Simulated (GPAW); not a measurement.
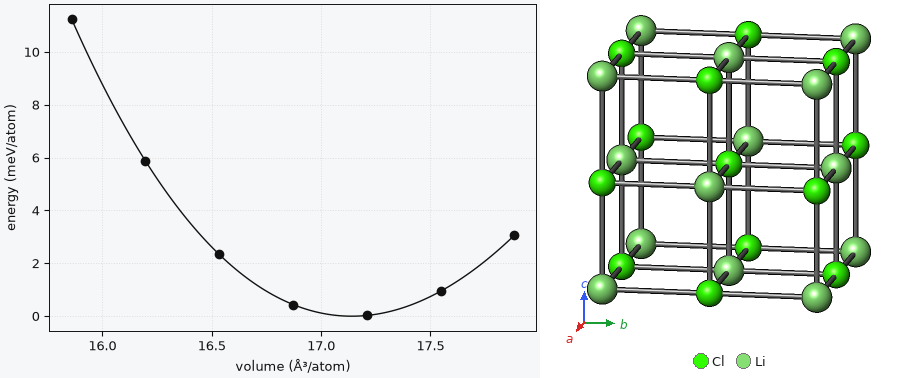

The picture above shows the energy against volume for LiCl, space group Fm-3m (No. 225). The conventional cell is drawn beside the plot.

Structure:
```cif
data_structure
_symmetry_space_group_name_H-M 'P 1'
_symmetry_Int_Tables_number 1
_cell_length_a 3.6271
_cell_length_b 3.6271
_cell_length_c 3.6271
_cell_angle_alpha 60.000
_cell_angle_beta 60.000
_cell_angle_gamma 60.000
_cell_volume 33.74
loop_
_atom_site_label
_atom_site_type_symbol
_atom_site_fract_x
_atom_site_fract_y
_atom_site_fract_z
_atom_site_occupancy
Cl1 Cl 0.50000 0.50000 0.50000 1
Li1 Li 0.00000 0.00000 0.00000 1
```

Method: PAW DFT in plane waves, on a grid or in atomic orbitals, no spin polarisation; energies at scaled volumes of the given cell, shape and fractions fixed, counted from the fit's minimum, third-order Birch-Murnaghan fit (GPAW 26.7.0). Level: PBE.

```csv
setting,value
k mesh,7×7×7
occupations,Fermi–Dirac
smearing width,0.05 eV
potentials,GPAW PAW data sets (gpaw data 1.2.1)
wave cutoff,800 eV
program settings,basis pw
```

This calculation gives: equilibrium volume 17.14 Å³/atom and bulk modulus 32.8 GPa.

Now the level changes from PBE to PBE with D3(BJ). Predict the effect.

The equilibrium volume falls from 17.14 to 16.07 Å³/atom (−6.2 %) and the bulk modulus rises from 32.8 to 38.3 GPa (+17 %).

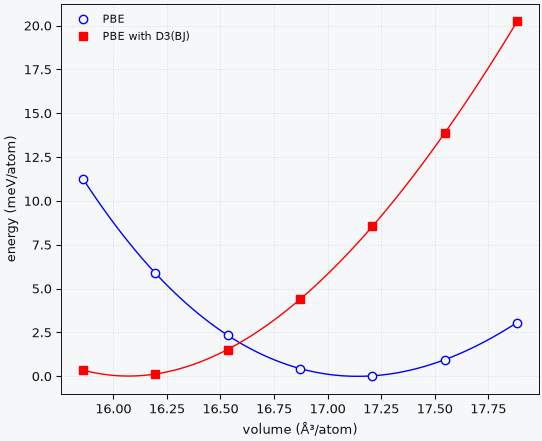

The two results together.

V0 and the bulk modulus come from third-order Birch–Murnaghan fits.

Wall time of the runs with 2 atoms in the input: PBE equation of state, 17 s on one thread of AMD EPYC 9R45 (Zen 5); PBE+D3(BJ) equation of state, 47 s on one thread of Arm Neoverse V1. Each time covers all that its run computed. The hosts were shared, so the times are rough.
